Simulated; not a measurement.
# Two runs on InP

System: InP (2 atoms in the cell).
Method of run 1: DFT LDA, scalar-relativistic, plane waves, PAW, PAW set soft_1, no spin polarisation.

The structure derives from an entry of the Crystallography Open Database. Text and figures count atoms from 1; the logs count them from 0 in places.

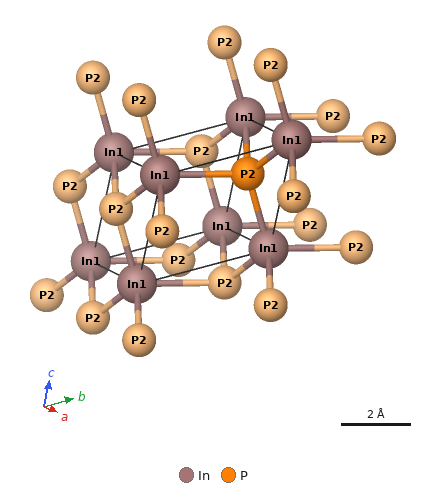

The input geometry (ball-and-stick view of the cell of the calculation, set on other vectors, seen slightly off an axis; neighbours outside the cell are drawn fainter; atoms are numbered from 1 in the order of the input). Near neighbours in the crystal (not all of them lie inside the picture): In has 4 P at 2.32 to 2.74 Å; P has 4 In at 2.32 to 2.74 Å.

### Input file, run 1
```yaml
crystal:
  lattice:
    - [0.0, 2.913490597, 2.913490597]
    - [2.913490597, 0.0, 2.913490597]
    - [2.913490597, 2.913490597, 0.0]
  atoms:
    - { symbol: In, position: [-0.006541578, 0.0130877856, 0.006541578] }
    - { symbol: P, position: [0.7742492631, 0.7014843123, 0.7257507369] }
basis:
  ecutwfc: 420
kpoints:
  mp_grid: { grid: [10, 10, 10] }
hamiltonian:
  xc: lda
  pseudopotentials: { kind: paw, paw: { folder: soft_1 } }
scf:
  occupations: { method: gaussian, width: 0.05 }
output:
  forces: true
  stress: true
  eigenvalues: true
```

Launched with:
```bash
dft run input.yaml --threads 1 --pin off --max-ram 2048MiB --backend cpu --events-out ev --progress --plain --runs-dir out
```

Hardware: 1 thread of Arm Neoverse N1, 98 GiB of memory available, shared host.

### Output, shortened to warnings, some set-up lines, iterations and results (run 1)
```
Warning: [file] the record states the generating functional pbe (its physics header spells it `PBE`), which answers neither for hamiltonian.xc's functional nor for the lda family's — results may be inconsistent (PPs are generated against a specific XC)
Warning: [file] the record states the generating functional pbe (its physics header spells it `PBE`), which answers neither for hamiltonian.xc's functional nor for the lda family's — results may be inconsistent (PPs are generated against a specific XC)
Basis set: ecut = 420 eV, 941 PW (Γ)
Symmetry: 1 space group operations
k-points: 504 of 1000 (time reversal used)
Initial density: superposition of atomic densities (chi_scale 0.1, normalization cell, long waves kept (reshape's long-wave potential 0.00 eV rms))
[...]
SCF iter   1: F=—  HF=-6183.565211 eV  |F-HF|=—  |Δ(HF+E_count)|=         —  Δρ=3.40e-2  dr2=8.82e-1  ethr=3.10e-3  ⟨swp⟩=6.3  Hψ=45356  notcnv=0
SCF iter   2: F=—  HF=-6183.299554 eV  |F-HF|=—  |Δ(HF+E_count)|=   2.66e-1  Δρ=1.56e-2  dr2=9.82e-2  ethr=3.10e-3  ⟨swp⟩=3.6  Hψ=17995  notcnv=0
SCF iter   3: F=—  HF=-6183.277159 eV  |F-HF|=—  |Δ(HF+E_count)|=   2.24e-2  Δρ=6.10e-3  dr2=1.31e-2  ethr=5.45e-4  ⟨swp⟩=2.8  Hψ=11928  notcnv=0
SCF iter   4: F=—  HF=-6183.274677 eV  |F-HF|=—  |Δ(HF+E_count)|=   2.48e-3  Δρ=2.09e-3  dr2=1.44e-3  ethr=7.27e-5  ⟨swp⟩=2.6  Hψ=10472  notcnv=0
SCF iter   5: F=—  HF=-6183.274421 eV  |F-HF|=—  |Δ(HF+E_count)|=   2.56e-4  Δρ=2.94e-4  dr2=2.29e-5  ethr=8.02e-6  ⟨swp⟩=2.3  Hψ=9507  notcnv=0
SCF iter   6: F=—  HF=-6183.274422 eV  |F-HF|=—  |Δ(HF+E_count)|=   7.04e-7  Δρ=3.35e-5  dr2=5.15e-7  ethr=1.27e-7  ⟨swp⟩=2.1  Hψ=7944  notcnv=0
SCF iter   7: F=-6183.274422 eV  HF=-6183.274422 eV  |F-HF|=6.43e-9  |Δ(HF+E_count)|=   2.88e-8  Δρ=5.27e-6  dr2=1.13e-8  ethr=5.56e-10  ⟨swp⟩=8.2  Hψ=37807  notcnv=0
SCF 1 converged in 7 iterations: F = -6183.274422 eV  dr2 = 1.13e-8
SCF converged after 7 iterations
Free energy (F): -6183.274422 eV
Harris-Foulkes:  -6183.274422 eV  (|F-HF|=6.43e-9)
Internal energy: -6183.274422 eV  (E = F + TS)
E sigma→0 (E₀):  -6183.274422 eV
Entropy (-TS):   -0.000000 eV (-0.000 meV/atom)
Fermi energy:    7.473368 eV
--- Per-component energies (eV) ---
  E_band       = -54.548570
  E_kinetic    = 289.639165
  E_local      = -1329.903869  (includes V_loc(G=0)·N_el)
  E_nonlocal   = 364.095038
  E_hartree    = 530.641932
  E_xc         = -214.384844
  E_vxc        = -152.057057  (∫ρ·V_xc dr)
  E_paw        = -4599.070814  (= ΣΔE_a)
  E_vpaw       = -287.605973  (= ΣTr[D̂ρ^β])
  E_aug_tail   = 0.000081  (compensation charges beyond the density's cutoff)
  E_ewald      = -1224.692997
  E_core_change = 0.401886  (= ΣΔE_core)
  E_smearing   = -0.000000  (= −TS)
  E_closure    = -0.000000  (closes the sum)
  Σ components = -6183.274422   (vs F -6183.274422, Δ=0.00e0)
--- Forces (eV/Å), atoms counted from 1 ---
  atom   1  In    -2.14286508     0.63784091    -0.85395942
  atom   2  P      2.14287192    -0.63784614     0.85396840
  max |Σ_I F_I| component: 8.98e-6 eV/Å
--- Stress (GPa, compression-positive) ---
        0.356597      -2.730891       1.690211
       -2.730891       3.174276      -7.501299
        1.690210      -7.501299       2.773377
  P = ⅓ Tr σ = 2.1014 GPa (21.014 kbar)
```

For run 2 the input was changed thus:
```diff
-    - { symbol: In, position: [-0.006541578, 0.0130877856, 0.006541578] }
-    - { symbol: P, position: [0.7742492631, 0.7014843123, 0.7257507369] }
+    - { symbol: In, position: [-0.0032731038, 0.0163562598, 0.0032731038] }
+    - { symbol: P, position: [0.7621332123, 0.6893682615, 0.7378667877] }
-  ecutwfc: 420
+  ecutwfc: "700 eV"
```

Predict how the results change.

With the same functional and potentials, run 2 lies 56.1 meV per atom higher (other lines of the input change too). The pressure goes from 2.10 to 2.83 GPa. The largest force goes from 2.393 to 3.094 eV/Å. The SCF takes 8 iterations against 7. The plane waves at Γ go from 941 to 2085. On the same kind of shared host run 2 took about 2.7 times as long.

### Output, shortened to warnings, some set-up lines, iterations and results (run 2)
```
Warning: [file] the record states the generating functional pbe (its physics header spells it `PBE`), which answers neither for hamiltonian.xc's functional nor for the lda family's — results may be inconsistent (PPs are generated against a specific XC)
Warning: [file] the record states the generating functional pbe (its physics header spells it `PBE`), which answers neither for hamiltonian.xc's functional nor for the lda family's — results may be inconsistent (PPs are generated against a specific XC)
Basis set: ecut = 700 eV, 2085 PW (Γ)
Symmetry: 1 space group operations
k-points: 504 of 1000 (time reversal used)
Initial density: superposition of atomic densities (chi_scale 0.1, normalization cell, long waves kept (reshape's long-wave potential 0.00 eV rms))
[...]
SCF iter   1: F=—  HF=-6183.463770 eV  |F-HF|=—  |Δ(HF+E_count)|=         —  Δρ=3.44e-2  dr2=9.13e-1  ethr=3.10e-3  ⟨swp⟩=6.4  Hψ=45855  notcnv=0
SCF iter   2: F=—  HF=-6183.188448 eV  |F-HF|=—  |Δ(HF+E_count)|=   2.75e-1  Δρ=1.57e-2  dr2=1.01e-1  ethr=3.10e-3  ⟨swp⟩=3.9  Hψ=18859  notcnv=0
SCF iter   3: F=—  HF=-6183.165052 eV  |F-HF|=—  |Δ(HF+E_count)|=   2.34e-2  Δρ=6.19e-3  dr2=1.34e-2  ethr=5.63e-4  ⟨swp⟩=3.7  Hψ=13768  notcnv=0
SCF iter   4: F=—  HF=-6183.162820 eV  |F-HF|=—  |Δ(HF+E_count)|=   2.23e-3  Δρ=2.92e-3  dr2=3.01e-3  ethr=7.45e-5  ⟨swp⟩=2.3  Hψ=9680  notcnv=0
SCF iter   5: F=—  HF=-6183.162218 eV  |F-HF|=—  |Δ(HF+E_count)|=   6.02e-4  Δρ=5.95e-4  dr2=1.14e-4  ethr=1.67e-5  ⟨swp⟩=1.5  Hψ=7213  notcnv=0
SCF iter   6: F=—  HF=-6183.162211 eV  |F-HF|=—  |Δ(HF+E_count)|=   7.06e-6  Δρ=6.02e-5  dr2=1.21e-6  ethr=6.35e-7  ⟨swp⟩=2.5  Hψ=9706  notcnv=0
SCF iter   7: F=—  HF=-6183.162211 eV  |F-HF|=—  |Δ(HF+E_count)|=   1.56e-7  Δρ=8.97e-6  dr2=3.62e-8  ethr=5.56e-10  ⟨swp⟩=9.1  Hψ=41828  notcnv=0
SCF iter   8: F=-6183.162211 eV  HF=-6183.162211 eV  |F-HF|=9.55e-10  |Δ(HF+E_count)|=   3.27e-9  Δρ=1.69e-6  dr2=1.58e-9  ethr=2.01e-10  ⟨swp⟩=3.1  Hψ=25620  notcnv=0
SCF 1 converged in 8 iterations: F = -6183.162211 eV  dr2 = 1.58e-9
SCF converged after 8 iterations
Free energy (F): -6183.162211 eV
Harris-Foulkes:  -6183.162211 eV  (|F-HF|=9.55e-10)
Internal energy: -6183.162211 eV  (E = F + TS)
E sigma→0 (E₀):  -6183.162211 eV
Entropy (-TS):   -0.000000 eV (-0.000 meV/atom)
Fermi energy:    7.479965 eV
--- Per-component energies (eV) ---
  E_band       = -54.970074
  E_kinetic    = 289.787469
  E_local      = -1331.450564  (includes V_loc(G=0)·N_el)
  E_nonlocal   = 364.172059
  E_hartree    = 531.100748
  E_xc         = -214.456900
  E_vxc        = -152.140627  (∫ρ·V_xc dr)
  E_paw        = -4599.037659  (= ΣΔE_a)
  E_vpaw       = -287.539666  (= ΣTr[D̂ρ^β])
  E_aug_tail   = -0.000029  (compensation charges beyond the density's cutoff)
  E_ewald      = -1223.679221
  E_core_change = 0.401886  (= ΣΔE_core)
  E_smearing   = -0.000000  (= −TS)
  E_closure    = -0.000000  (closes the sum)
  Σ components = -6183.162211   (vs F -6183.162211, Δ=0.00e0)
--- Forces (eV/Å), atoms counted from 1 ---
  atom   1  In    -2.25837609     1.28614942    -1.67892687
  atom   2  P      2.25837453    -1.28614717     1.67892262
  max |Σ_I F_I| component: 4.26e-6 eV/Å
--- Stress (GPa, compression-positive) ---
        1.297162      -5.501447       3.348655
       -5.501447       4.394304      -7.834362
        3.348655      -7.834362       2.800362
  P = ⅓ Tr σ = 2.8306 GPa (28.306 kbar)
```

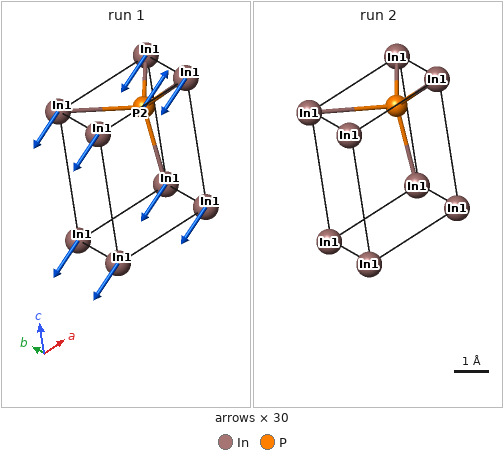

The two input geometries at one scale (ball-and-stick view of the cell of the calculation, set on other vectors, seen slightly off an axis). The blue arrows on the first give the shifts of the atoms relative to the cell, with their mean removed, magnified 30 times. The largest moves, 0.045 Å, are those of In1 and P2. Largest moves by element: In 0.045 Å, P 0.045 Å. (The mean shift of all atoms is removed.) The lattice vectors keep their values. Among the contacts that change: In1–P2 2.434 → 2.492 Å.

### The two runs side by side

```tsv
quantity	run 1	run 2
outcome	converged	converged
free energy per atom (eV)	−3091.6372	−3091.5811
gap on the mesh (eV)	0.28	0.27
pressure (GPa)	2.10	2.83
largest force (eV/Å)	2.393	3.094
SCF iterations	7	8
irreducible k-points	504	504
plane waves at Γ	941	2085
wall time (shared host)	52 s	2.3 min
```

For both runs: Warnings: the PAW datasets were made with another functional.
